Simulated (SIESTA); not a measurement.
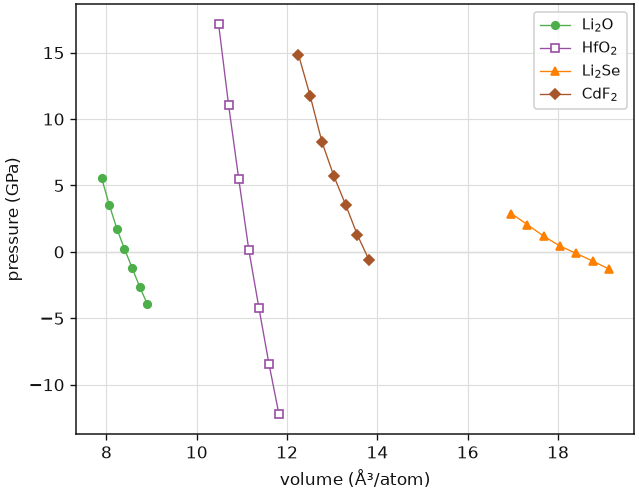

Figure. Pressure against volume, with one curve for each compound, for CdF₂, HfO₂, Li₂O and Li₂Se (all in space group Fm-3m (No. 225)).

Settings that differ: Li2O: k mesh 10×10×10; HfO2: k mesh 9×9×9; Li2Se: k mesh 8×8×8; CdF2: k mesh 9×9×9.

The fitted equilibrium volumes, smallest first, are Li₂O 8.420, HfO₂ 11.167, CdF₂ 13.742, Li₂Se 18.304 Å³/atom. The fitted bulk moduli, smallest first, are Li₂Se 33.2, Li₂O 75.8, CdF₂ 92.7, HfO₂ 240.4 GPa. For Li₂O, the pressure falls from 5.54 GPa at volume 7.8949 Å³/atom to −3.91 GPa at 8.9027 Å³/atom, and changes sign near 8.43 Å³/atom. For HfO₂, the pressure falls from 17.16 GPa at volume 10.48 Å³/atom to −12.24 GPa at 11.82 Å³/atom, and changes sign near 11.16 Å³/atom. For Li₂Se, the pressure falls from 2.89 GPa at volume 16.96 Å³/atom to −1.29 GPa at 19.13 Å³/atom, and changes sign near 18.33 Å³/atom.

How it was computed, with SIESTA 5.4.2: DFT in numerical atomic orbitals with pseudopotentials, no spin polarisation; energies at scaled volumes of the given cell, shape and fractions fixed, counted from the fit's minimum, third-order Birch-Murnaghan fit. Level: PBE.

occupations Fermi–Dirac; smearing width 0.05 eV; potentials PseudoDojo 0.4 standard, converted to PSML, two zetas on semicore shells.

Keep in mind: mulliken charges of long orbitals; short basis over semicore shells (HfO2).

Run times: 4 timed runs behind this (PBE equation of state; inputs of 3 atoms) took 2.7 to 7.5 min of wall time each, on one thread of Arm Neoverse V1 or Arm Neoverse V2. The hosts were shared with other jobs.
